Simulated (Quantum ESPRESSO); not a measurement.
SiO2: single-point calculation

- system: SiO2 (P6₄22, 9 atoms in the cell)
- method: Kohn-Sham DFT of a periodic cell, LDA, GBRV 1.5 LDA, no spin polarisation (Quantum ESPRESSO 7.5)

The structure derives from a Materials Project entry. The volume is scaled by 0.96.

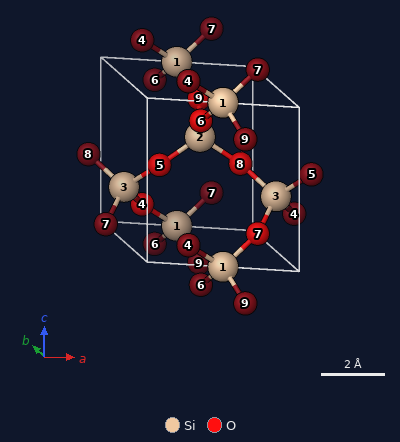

**Figure 1.** The structure (ball-and-stick view of the cell of the calculation, seen slightly off an axis; neighbours outside the cell are drawn fainter; atoms are numbered from 1 in the order of the input). An atom can appear more than once, as a periodic image.

Input
```
&CONTROL
  calculation = 'scf'
  prefix = 'pwscf'
  outdir = './tmp'
  pseudo_dir = './pseudo'
  tstress = .true.
  disk_io = 'nowf'
/
&SYSTEM
  ibrav = 0
  nat = 9
  ntyp = 2
  ecutwfc = 45
  ecutrho = 360
  nbnd = 33
  occupations = 'smearing'
  smearing = 'fd'
  degauss = 0.00367493
/
&ELECTRONS
  conv_thr = 1.8d-09
  electron_maxstep = 120
  mixing_beta = 0.5
/
ATOMIC_SPECIES
Si    28.0850 si_lda_v1.uspp.F.UPF
O     15.9990 o_lda_v1.2.uspp.F.UPF
CELL_PARAMETERS angstrom
   4.9921284088    0.0000000000    0.0000000000
  -2.4960642044    4.3233100210    0.0000000000
   0.0000000000    0.0000000000    5.4664609765
ATOMIC_POSITIONS crystal
Si     0.5000000000    0.0000000000    0.0000000000
Si     0.5000000000    0.5000000000    0.6666666667
Si     0.0000000000    0.5000000000    0.3333333333
O      0.2086053700    0.7913946300    0.1666666667
O      0.2086053700    0.4172107400    0.5000000000
O      0.4172107400    0.2086053700    0.8333333333
O      0.7913946300    0.2086053700    0.1666666667
O      0.7913946300    0.5827892600    0.5000000000
O      0.5827892600    0.7913946300    0.8333333333
K_POINTS automatic
6 6 5 0 0 0
```

Hardware: 2 threads of Intel Xeon (Granite Rapids), 128 GiB of memory available, shared host.

Run as:
```bash
OMP_NUM_THREADS=1 mpirun -n 2 pw.x -nk 2 -in pw.in > pw.out
```

Log
```
This program is part of the open-source Quantum ESPRESSO suite
     for quantum simulation of materials; please cite
         "P. Giannozzi et al., J. Phys.:Condens. Matter 21 395502 (2009);
         "P. Giannozzi et al., J. Phys.:Condens. Matter 29 465901 (2017);
         "P. Giannozzi et al., J. Chem. Phys. 152 154105 (2020);
          URL
     in publications or presentations arising from this work. More details at

     Message from routine setup:
     using ibrav=0 with symmetry is DISCOURAGED, use correct ibrav instead

     K-points division:     npool     =       2
     Subspace diagonalization in iterative solution of the eigenvalue problem:
     a serial algorithm will be used

     G-vector sticks info
     --------------------
     sticks:   dense  smooth     PW     G-vecs:    dense   smooth      PW
     Sum        2221    1111    313                91947    32427    5015

     Using Slab Decomposition

     bravais-lattice index     =            0
     lattice parameter (alat)  =       9.4338  a.u.
     unit-cell volume          =     796.1685 (a.u.)^3
     number of atoms/cell      =            9
     number of atomic types    =            2
     number of electrons       =        48.00
     number of Kohn-Sham states=           33
     kinetic-energy cutoff     =      45.0000  Ry
     charge density cutoff     =     360.0000  Ry
     scf convergence threshold =      1.8E-09
     mixing beta               =       0.5000
     number of iterations used =            8  plain     mixing
     Exchange-correlation= SLA  PZ   NOGX NOGC
                           (   1   1   0   0   0   0   0)

     celldm(1)=   9.433755  celldm(2)=   0.000000  celldm(3)=   0.000000
     celldm(4)=   0.000000  celldm(5)=   0.000000  celldm(6)=   0.000000

     crystal axes: (cart. coord. in units of alat)
               a(1) = (   1.000000   0.000000   0.000000 )
               a(2) = (  -0.500000   0.866025   0.000000 )
               a(3) = (   0.000000   0.000000   1.095016 )

     reciprocal axes: (cart. coord. in units 2 pi/alat)
               b(1) = (  1.000000  0.577350 -0.000000 )
               b(2) = (  0.000000  1.154701  0.000000 )
               b(3) = (  0.000000 -0.000000  0.913229 )

     PseudoPot. # 1 for Si read from file:
     si_lda_v1.uspp.F.UPF
     Pseudo is Ultrasoft + core correction, Zval =  4.0
     Generated by new atomic code, or converted to UPF format
     Using radial grid of  899 points,  6 beta functions with:
                l(1) =   0
                l(2) =   0
                l(3) =   1
                l(4) =   1
                l(5) =   2
                l(6) =   2
     Q(r) pseudized with  8 coefficients,  rinner =    0.900   0.900   0.900
                                                       0.900   0.900

     PseudoPot. # 2 for O  read from file:
     o_lda_v1.2.uspp.F.UPF
     Pseudo is Ultrasoft + core correction, Zval =  6.0
     Generated by new atomic code, or converted to UPF format
     Using radial grid of  737 points,  5 beta functions with:
                l(1) =   0
                l(2) =   0
                l(3) =   1
                l(4) =   1
                l(5) =   2
     Q(r) pseudized with  8 coefficients,  rinner =    0.900   0.900   0.900
                                                       0.900   0.900

     atomic species   valence    mass     pseudopotential
     Si                4.00    28.08500     Si( 1.00)
     O                 6.00    15.99900     O ( 1.00)

     12 Sym. Ops. (no inversion) found ( 8 have fractional translation)

   Cartesian axes

     site n.     atom                  positions (alat units)
         1        Si     tau(   1) = (   0.5000000   0.0000000   0.0000000  )
         2        Si     tau(   2) = (   0.2500000   0.4330127   0.7300107  )
         3        Si     tau(   3) = (  -0.2500000   0.4330127   0.3650054  )
         4        O      tau(   4) = (  -0.1870919   0.6853679   0.1825027  )
         5        O      tau(   5) = (   0.0000000   0.3613151   0.5475080  )
         6        O      tau(   6) = (   0.3129081   0.1806575   0.9125134  )
         7        O      tau(   7) = (   0.6870919   0.1806575   0.1825027  )
         8        O      tau(   8) = (   0.5000000   0.5047103   0.5475080  )
         9        O      tau(   9) = (   0.1870919   0.6853679   0.9125134  )

     number of k points=    21  Fermi-Dirac smearing, width (Ry)=  0.0037
                       cart. coord. in units 2pi/alat
        k(    1) = (   0.0000000   0.0000000   0.0000000), wk =   0.0111111
        k(    2) = (   0.0000000   0.0000000   0.1826457), wk =   0.0222222
        k(    3) = (   0.0000000   0.0000000   0.3652914), wk =   0.0222222
        k(    4) = (   0.0000000   0.1924501   0.0000000), wk =   0.0666667
        k(    5) = (   0.0000000   0.1924501   0.1826457), wk =   0.1333333
        k(    6) = (   0.0000000   0.1924501   0.3652914), wk =   0.1333333
        k(    7) = (   0.0000000   0.3849002   0.0000000), wk =   0.0666667
        k(    8) = (   0.0000000   0.3849002   0.1826457), wk =   0.1333333
        k(    9) = (   0.0000000   0.3849002   0.3652914), wk =   0.1333333
        k(   10) = (   0.0000000  -0.5773503   0.0000000), wk =   0.0333333
        k(   11) = (   0.0000000  -0.5773503   0.1826457), wk =   0.0666667
        k(   12) = (   0.0000000  -0.5773503   0.3652914), wk =   0.0666667
        k(   13) = (   0.1666667   0.2886751   0.0000000), wk =   0.0666667
        k(   14) = (   0.1666667   0.2886751   0.1826457), wk =   0.1333333
        k(   15) = (   0.1666667   0.2886751   0.3652914), wk =   0.1333333
        k(   16) = (   0.1666667   0.4811252   0.0000000), wk =   0.1333333
        k(   17) = (   0.1666667   0.4811252   0.1826457), wk =   0.2666667
        k(   18) = (   0.1666667   0.4811252   0.3652914), wk =   0.2666667
        k(   19) = (   0.3333333   0.5773503   0.0000000), wk =   0.0222222
        k(   20) = (   0.3333333   0.5773503   0.1826457), wk =   0.0444444
        k(   21) = (   0.3333333   0.5773503   0.3652914), wk =   0.0444444

     Dense  grid:    91947 G-vectors     FFT dimensions: (  60,  60,  72)

     Smooth grid:    32427 G-vectors     FFT dimensions: (  45,  45,  45)

     Check: negative core charge=   -0.000001

     Initial potential from superposition of free atoms

     starting charge      47.9982, renormalised to      48.0000
     Starting wfcs are   36 randomized atomic wfcs

     Self-consistent Calculation

     iteration #  1     ecut=    45.00 Ry     beta= 0.50
     Davidson diagonalization with overlap
     ethr =  1.00E-02,  avg # of iterations =  3.8

     total energy              =    -222.89353298 Ry
     estimated scf accuracy    <       2.45914490 Ry

     iteration #  2     ecut=    45.00 Ry     beta= 0.50
     Davidson diagonalization with overlap
     ethr =  5.12E-03,  avg # of iterations =  2.2

     total energy              =    -223.58972279 Ry
     estimated scf accuracy    <       0.24846634 Ry

     iteration #  3     ecut=    45.00 Ry     beta= 0.50
     Davidson diagonalization with overlap
     ethr =  5.18E-04,  avg # of iterations =  4.0

     total energy              =    -223.61438807 Ry
     estimated scf accuracy    <       0.01796191 Ry

     iteration #  4     ecut=    45.00 Ry     beta= 0.50
     Davidson diagonalization with overlap
     ethr =  3.74E-05,  avg # of iterations =  9.0

     total energy              =    -223.61768129 Ry
     estimated scf accuracy    <       0.00557956 Ry

     iteration #  5     ecut=    45.00 Ry     beta= 0.50
     Davidson diagonalization with overlap
     ethr =  1.16E-05,  avg # of iterations =  2.7

     total energy              =    -223.61768838 Ry
     estimated scf accuracy    <       0.00094002 Ry

     iteration #  6     ecut=    45.00 Ry     beta= 0.50
     Davidson diagonalization with overlap
     c_bands:  1 eigenvalues not converged
     ethr =  1.96E-06,  avg # of iterations =  6.1

     total energy              =    -223.61790423 Ry
     estimated scf accuracy    <       0.00001411 Ry

     iteration #  7     ecut=    45.00 Ry     beta= 0.50
     Davidson diagonalization with overlap
     c_bands:  1 eigenvalues not converged
     ethr =  2.94E-08,  avg # of iterations =  5.3

     total energy              =    -223.61791722 Ry
     estimated scf accuracy    <       0.00000067 Ry

     iteration #  8     ecut=    45.00 Ry     beta= 0.50
     Davidson diagonalization with overlap
     ethr =  1.39E-09,  avg # of iterations =  2.0

     total energy              =    -223.61791739 Ry
     estimated scf accuracy    <       0.00000002 Ry

     iteration #  9     ecut=    45.00 Ry     beta= 0.50
     Davidson diagonalization with overlap
     ethr =  4.79E-11,  avg # of iterations =  3.2

     total energy              =    -223.61791739 Ry
     estimated scf accuracy    <          3.9E-09 Ry

     iteration # 10     ecut=    45.00 Ry     beta= 0.50
     Davidson diagonalization with overlap
     ethr =  8.15E-12,  avg # of iterations =  2.6

     End of self-consistent calculation

          k = 0.0000 0.0000 0.0000 (  4037 PWs)   bands (ev):

   -17.5390 -15.9519 -15.9519 -15.2920 -15.2286 -15.2286  -6.8402  -6.8402
    -4.0263  -3.7579  -3.6610  -3.6610  -1.2282  -1.2282  -1.2243  -0.8486
     0.0248   0.0309   0.0309   0.7985   0.7985   1.3385   1.3385   1.6450
     7.5064  10.7548  10.7548  11.0286  11.0286  12.3305  12.9921  13.9977
    15.1413

          k = 0.0000 0.0000 0.1826 (  4066 PWs)   bands (ev):

   -17.4611 -16.4323 -15.5240 -15.2856 -15.2363 -15.2263  -7.5866  -5.9421
    -4.0788  -3.9845  -3.9076  -3.2626  -1.2900  -1.1386  -1.0462  -0.7313
    -0.1695  -0.0422   0.0044   0.2456   0.9051   1.2614   1.6936   1.7077
     7.8711  10.4826  10.6454  10.9243  11.4906  12.5896  12.7996  13.8283
    14.8062

          k = 0.0000 0.0000 0.3653 (  4024 PWs)   bands (ev):

   -17.2342 -16.8789 -15.2695 -15.2621 -15.2509 -15.2262  -8.0186  -5.0612
    -4.3516  -4.1624  -4.1535  -2.9577  -1.1489  -0.9761  -0.8914  -0.4953
    -0.4701  -0.2710  -0.2144  -0.0913   0.6404   1.5249   1.8028   1.8553
     8.7946   9.8893  10.2215  11.2986  12.0569  12.0717  13.2782  13.8729
    14.1613

          k = 0.0000 0.1925 0.0000 (  4023 PWs)   bands (ev):

   -17.4590 -16.0642 -15.9447 -15.2899 -15.2415 -15.2373  -6.8833  -6.6427
    -4.0133  -3.8591  -3.7821  -3.4448  -1.3883  -1.1925  -1.1484  -0.6271
    -0.2212  -0.0395   0.0231   0.6781   0.7322   1.3912   1.4236   1.5567
     7.8931  10.7320  10.8830  11.0957  11.2099  12.5116  12.6614  13.7495
    14.9658

          k = 0.0000 0.1925 0.1826 (  4039 PWs)   bands (ev):

   -17.3861 -16.4363 -15.6347 -15.2777 -15.2471 -15.2372  -7.4250  -5.9578
    -4.2059  -4.0405  -3.6747  -3.3087  -1.4068  -1.1146  -1.0085  -0.5701
    -0.4825  -0.0137   0.0568   0.2563   1.0289   1.1436   1.5067   1.7563
     8.2199  10.6530  10.8298  10.9426  11.4806  12.5160  12.8011  13.4013
    14.4733

          k = 0.0000 0.1925 0.3653 (  4057 PWs)   bands (ev):

   -17.1760 -16.8398 -15.4325 -15.2655 -15.2389 -15.2375  -7.7920  -5.1915
    -4.5953  -4.0547  -3.9006  -3.0481  -1.3035  -1.0828  -0.8421  -0.6657
    -0.5230  -0.1142  -0.0335   0.0763   0.7160   1.4105   1.6502   1.7975
     9.0730  10.1146  10.5052  11.2301  11.8480  12.1326  13.0354  13.3635
    13.9755

          k = 0.0000 0.3849 0.0000 (  4050 PWs)   bands (ev):

   -17.2435 -16.3484 -15.9300 -15.2849 -15.2609 -15.2551  -6.9647  -6.1856
    -4.0695  -4.0257  -3.8901  -3.1320  -1.4889  -1.1876  -0.9238  -0.7103
    -0.3845  -0.2183   0.0171   0.5665   0.7307   0.9451   1.4864   1.7610
     8.8206  10.6995  11.2415  11.2948  11.5750  11.8836  13.0880  13.6407
    14.2333

          k = 0.0000 0.3849 0.1826 (  4052 PWs)   bands (ev):

   -17.1911 -16.4825 -15.8538 -15.2738 -15.2641 -15.2567  -7.0990  -5.9354
    -4.4483  -3.9970  -3.5792  -3.2393  -1.5185  -1.1970  -0.8677  -0.7726
    -0.4442  -0.0566   0.0759   0.4305   0.8553   1.0438   1.3328   1.7652
     9.0787  10.8202  11.1724  11.3771  11.4831  12.0517  12.9136  13.1079
    14.0062

          k = 0.0000 0.3849 0.3653 (  4063 PWs)   bands (ev):

   -17.0617 -16.7030 -15.7700 -15.2846 -15.2571 -15.2444  -7.2423  -5.5253
    -4.8304  -3.8975  -3.6038  -3.2471  -1.5014  -1.3660  -0.8138  -0.6235
    -0.5347   0.1016   0.1681   0.3375   0.8227   1.1839   1.3168   1.6401
     9.7901  10.7136  11.0953  11.2839  11.5576  12.2594  12.3687  12.9699
    13.6594

          k = 0.0000-0.5774 0.0000 (  4052 PWs)   bands (ev):

   -17.0560 -16.5712 -15.9224 -15.2819 -15.2688 -15.2642  -7.0033  -5.8989
    -4.2620  -4.0392  -3.8903  -2.9736  -1.4235  -1.3317  -0.8949  -0.7168
    -0.3889  -0.3061   0.0363   0.5928   0.6064   0.7780   1.4799   1.8494
     9.5785  10.4221  11.4165  11.5229  11.5522  11.8689  13.2168  13.8210
    13.9024

          k = 0.0000-0.5774 0.1826 (  4060 PWs)   bands (ev):

   -17.0397 -16.5638 -15.9561 -15.2787 -15.2684 -15.2649  -6.9433  -5.8722
    -4.5859  -3.9914  -3.6118  -3.1287  -1.4680  -1.4160  -0.9035  -0.6260
    -0.4229  -0.1827   0.2347   0.5594   0.5774   0.8846   1.4134   1.7381
     9.8009  10.5600  11.3151  11.6577  11.6928  12.0704  12.7379  12.8509
    13.8056

          k = 0.0000-0.5774 0.3653 (  4060 PWs)   bands (ev):

   -17.0116 -16.5516 -16.0103 -15.2966 -15.2644 -15.2487  -6.8344  -5.8289
    -4.9068  -3.8305  -3.4548  -3.3795  -1.5513  -1.5066  -0.8337  -0.6016
    -0.4500   0.1305   0.3685   0.4668   0.7600   1.0467   1.2025   1.5262
    10.4293  10.9599  11.2371  11.3418  11.7327  12.1639  12.4720  12.5731
    13.3347

          k = 0.1667 0.2887 0.0000 (  4036 PWs)   bands (ev):

   -17.3088 -16.2597 -15.9419 -15.2861 -15.2589 -15.2461  -6.9590  -6.2847
    -4.1521  -3.8991  -3.8585  -3.2114  -1.4619  -1.2192  -0.9401  -0.5939
    -0.4737  -0.1506   0.0389   0.4922   0.8200   1.0314   1.5436   1.6606
     8.5539  10.8511  10.8859  11.3291  11.4681  12.1823  12.8226  13.6763
    14.4269

          k = 0.1667 0.2887 0.1826 (  4051 PWs)   bands (ev):

   -17.2486 -16.4613 -15.8013 -15.2778 -15.2598 -15.2481  -7.1841  -5.9337
    -4.4279  -3.9831  -3.5717  -3.2813  -1.4988  -1.1392  -0.8887  -0.7663
    -0.4457  -0.0167   0.0179   0.3667   1.0149   1.0391   1.3369   1.7575
     8.8279  10.8275  11.0419  11.2450  11.4584  12.2522  12.6983  13.4340
    14.0037

          k = 0.1667 0.2887 0.3653 (  4057 PWs)   bands (ev):

   -17.0886 -16.7505 -15.6729 -15.2796 -15.2554 -15.2421  -7.3988  -5.4005
    -4.8204  -3.9102  -3.6853  -3.1924  -1.4575  -1.2729  -0.8314  -0.7115
    -0.4633   0.0009   0.1050   0.3229   0.8035   1.2383   1.4191   1.6706
     9.5735  10.5194  10.9842  11.2231  11.6318  12.1407  12.6133  13.1450
    13.6029

          k = 0.1667 0.4811 0.0000 (  4069 PWs)   bands (ev):

   -17.0624 -16.5520 -15.9436 -15.2816 -15.2663 -15.2584  -7.0359  -5.7837
    -4.5265  -3.8960  -3.8667  -2.9699  -1.4305  -1.2651  -0.9774  -0.6250
    -0.4144  -0.2930   0.0938   0.3140   0.5885   1.0145   1.4936   1.7917
     9.5141  10.6570  11.1126  11.3050  11.8694  12.0097  12.9984  13.7412
    13.8510

          k = 0.1667 0.4811 0.1826 (  4068 PWs)   bands (ev):

   -17.0433 -16.5543 -15.9643 -15.2836 -15.2728 -15.2535  -6.9681  -5.7695
    -4.7341  -3.9536  -3.5976  -3.1242  -1.5051  -1.2862  -1.0049  -0.5802
    -0.3857  -0.1818   0.1448   0.4035   0.7047   1.0023   1.3873   1.7037
     9.7250  10.7661  11.2173  11.3789  11.9131  12.1176  12.5606  13.1403
    13.6479

          k = 0.1667 0.4811 0.3653 (  4064 PWs)   bands (ev):

   -17.0094 -16.5613 -15.9967 -15.2964 -15.2695 -15.2505  -6.8419  -5.7564
    -5.0052  -3.8015  -3.4896  -3.3558  -1.5599  -1.4021  -0.9596  -0.5365
    -0.4180  -0.0343   0.3612   0.5808   0.8362   1.0394   1.1881   1.4802
    10.3307  10.9825  11.2633  11.3980  11.7483  12.0230  12.4360  12.7633
    13.3477

          k = 0.3333 0.5774 0.0000 (  4086 PWs)   bands (ev):

   -16.8100 -16.8100 -15.9616 -15.2794 -15.2618 -15.2618  -7.0836  -5.1611
    -5.1611  -3.8515  -3.8515  -2.8781  -1.3333  -1.3333  -1.0869  -0.4794
    -0.3164  -0.3164  -0.0495   0.3027   0.3027   1.3330   1.3330   1.7856
    10.2973  10.2973  10.9374  11.3317  12.0459  12.0459  13.3130  13.3130
    13.4147

          k = 0.3333 0.5774 0.1826 (  4071 PWs)   bands (ev):

   -16.9278 -16.6313 -16.0211 -15.2852 -15.2798 -15.2510  -6.9302  -5.4399
    -5.1203  -3.9297  -3.6049  -3.0573  -1.4989  -1.2344  -1.1343  -0.3801
    -0.3491  -0.3013   0.0904   0.4133   0.5159   1.2234   1.2947   1.6512
    10.3319  10.5552  11.0962  11.5117  11.8846  12.2427  12.8662  12.9041
    13.3019

          k = 0.3333 0.5774 0.3653 (  4056 PWs)   bands (ev):

   -16.9843 -16.4092 -16.1860 -15.3045 -15.2728 -15.2582  -6.5152  -5.9588
    -5.1416  -3.7538  -3.4257  -3.4221  -1.5921  -1.2255  -1.1971  -0.4051
    -0.3164  -0.2747   0.5288   0.7472   0.8199   1.0300   1.0801   1.3179
    10.7729  10.9184  11.3749  11.4764  11.9733  12.0453  12.3088  12.7177
    13.0596

     the Fermi energy is     3.0112 ev

!    total energy              =    -223.61791740 Ry
     estimated scf accuracy    <          1.2E-09 Ry
     smearing contrib. (-TS)   =      -0.00000000 Ry
     internal energy E=F+TS    =    -223.61791740 Ry

     The total energy is F=E-TS. E is the sum of the following terms:
     one-electron contribution =    -118.80626366 Ry
     hartree contribution      =      83.74985988 Ry
     xc contribution           =     -57.52352345 Ry
     ewald contribution        =    -131.03799016 Ry

     convergence has been achieved in  10 iterations

     Computing stress (Cartesian axis) and pressure

          total   stress  (Ry/bohr**3)                   (kbar)     P=       67.61
   0.00045857   0.00000000   0.00000000           67.46        0.00        0.00
   0.00000000   0.00045857   0.00000000            0.00       67.46        0.00
   0.00000000   0.00000000   0.00046160            0.00        0.00       67.90

=------------------------------------------------------------------------------=
   JOB DONE.
=------------------------------------------------------------------------------=
```

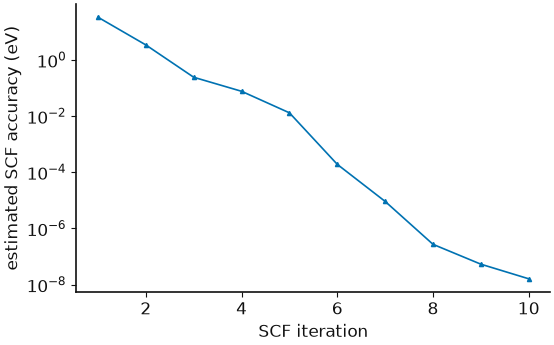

**Figure 2.** Convergence of the self-consistent field: estimated SCF accuracy against the iteration. The field takes 10 iterations in all.

Results in brief

| quantity | value |
| --- | --- |
| outcome | converged |
| space group (tolerance 0.01 Å) | P6₄22 (181) |
| electrons treated | 48 |
| free energy | −3042.4768 eV |
| Fermi energy | 3.011 eV |
| gap on the k-point mesh | 5.65 eV |
| pressure | 6.76 GPa |
| wall time | 30 s (CPU time 58 s) |
| peak memory | 0.52 GiB |

The cell is under a pressure of 6.8 GPa at this level, so it is not at its volume of zero pressure.
